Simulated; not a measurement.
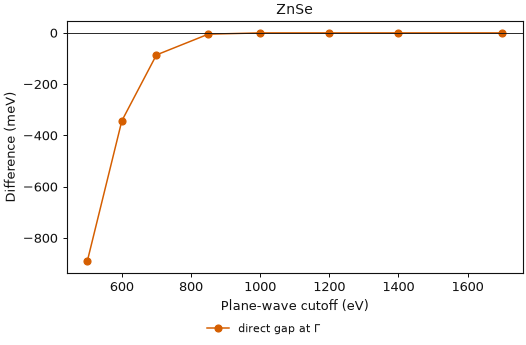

Gaps of zincblende ZnSe, space group F-43m (No. 216), 2 atoms in the primitive cell (cubic a = 5.668 Å) as the plane-wave cutoff is raised, all else fixed. The plot shows differences from the last run. Method: PBE, PseudoDojo standard (PBE files), spin-orbit coupling, no magnetisation, 7×7×7 k mesh, Gaussian smearing of 0.05 eV.

Q: How well are these gaps converged with the plane-wave cutoff?

A: The direct gap at Γ starts −891 meV from the last run and stays within 10 meV of it from 850 eV on.

| plane-wave cutoff | direct gap at Γ (eV) |
| --- | --- |
| 500 eV | 0.274 |
| 600 eV | 0.822 |
| 700 eV | 1.079 |
| 850 eV | 1.160 |
| 1000 eV | 1.165 |
| 1200 eV | 1.165 |
| 1400 eV | 1.165 |
| 1700 eV | 1.165 |

LDA, GGA and most meta-GGA functionals understate gaps.

Time and hardware: 8 timed runs behind this took 9.2 to 40 s of wall time each (median 18 s), on 2 threads of Intel Xeon at 2.5 GHz (Skylake/Cascade Lake). The hosts were shared, and the program was a development build.
